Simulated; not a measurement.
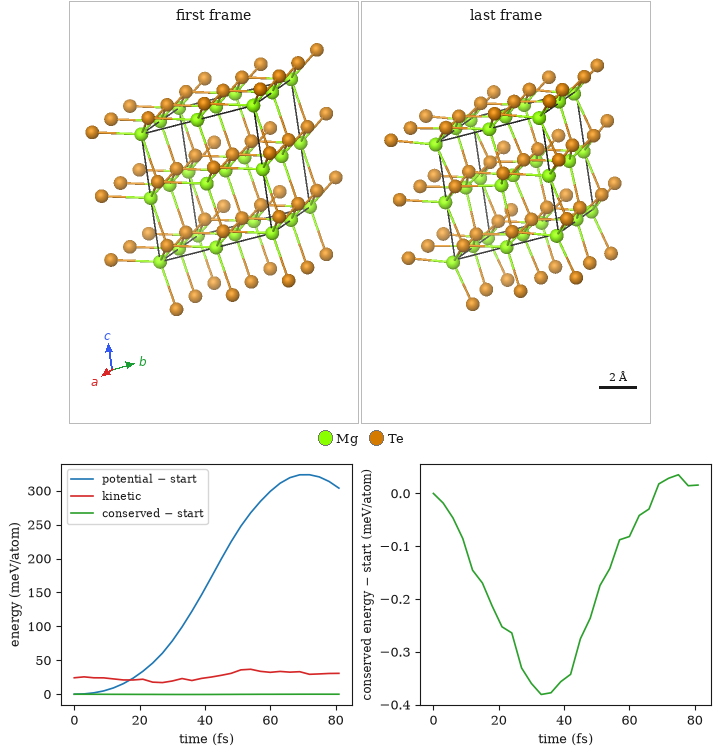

A Born-Oppenheimer molecular dynamics run of a 16-atom cell of MgTe (set up in F-43m), 81 fs long. Style: ball-and-stick. Shown: the reduced simulation cell, slightly off an axis. Bonds to atoms that aren't drawn are left out. Lengths and directions refer to the drawn axes.

All numbers below come from DFT PBE, scalar-relativistic, plane waves, PAW. Run with plane-wave cutoff 420 eV; k-point mesh 2 × 2 × 2; Fermi-Dirac smearing 0.02 eV; Langevin thermostat and barostat (NPT); set temperature 200 K; time step 3 fs; friction 0.02 per fs; target pressure 10 GPa.

Input file:
```yaml
crystal:
  lattice:
    - [-6.4639976478, 6.4639976478, 0.0]
    - [-6.4639976478, 0.0, 6.4639976478]
    - [0.0, 6.4639976478, 6.4639976478]
  atoms:
    - { symbol: Mg, position: [0.0, 0.0, 0.0] }
    - { symbol: Mg, position: [0.5, 0.0, 0.0] }
    - { symbol: Mg, position: [0.0, 0.5, 0.0] }
    - { symbol: Mg, position: [0.0, 0.0, 0.5] }
    - { symbol: Mg, position: [0.5, 0.5, 0.0] }
    - { symbol: Mg, position: [0.5, 0.0, 0.5] }
    - { symbol: Mg, position: [0.0, 0.5, 0.5] }
    - { symbol: Mg, position: [0.5, 0.5, 0.5] }
    - { symbol: Te, position: [0.625, 0.625, 0.125] }
    - { symbol: Te, position: [0.125, 0.625, 0.125] }
    - { symbol: Te, position: [0.625, 0.125, 0.125] }
    - { symbol: Te, position: [0.625, 0.625, 0.625] }
    - { symbol: Te, position: [0.125, 0.125, 0.125] }
    - { symbol: Te, position: [0.125, 0.625, 0.625] }
    - { symbol: Te, position: [0.625, 0.125, 0.625] }
    - { symbol: Te, position: [0.125, 0.125, 0.625] }
basis:
  ecutwfc: 420
kpoints:
  mp_grid: { grid: [2, 2, 2], shift: [0.5, 0.5, 0.5] }
hamiltonian:
  xc: pbe
scf:
  occupations: { method: fermi_dirac, width: 0.02 }
  lower_state_search: "off"
  convergence: { dr2_threshold: 1.0e-07 }
output:
  forces: true
  stress: true
md:
  timestep: 3.0
  n_steps: 27
  ensemble: npt_langevin
  temperature: 200.0
  initial_velocities: maxwell_boltzmann
  seed: 70736
  friction: 0.02
  pressure: 10.0
```

Run as
```bash
dft run input.yaml --threads 4 --pin off --max-ram 5120MiB --backend cpu --events-out ev --progress --plain --runs-dir out
```

Q: Check the integration.

A: The conserved quantity stays between −0.38 and 0.035 meV per atom of its start. A straight-line fit has a slope that amounts to +0.16 meV per atom over 81 fs (0.6 % of the mean kinetic energy), and the ripple about it is 2.4 % of the kinetic energy's fluctuation. With a drift under 2 % and a ripple under 7 %, the integration is accurate. Over the second half the temperature averages 245 K (spread ±23 K). The potential energy still changes at the end, so equilibrium isn't shown. The potential energy in the second half lies on average 279 meV per atom above the first frame. The mean pressure there is 14.2 GPa. The volume ends −21.2 % from the start.

Timing: the PBE dynamics run behind this (16 atoms in its input) took 98 s on 4 threads of Intel Xeon 6975P-C (Granite Rapids), with a peak memory of 1.7 GiB. The host was shared, so the time is rough. The program was a development build.
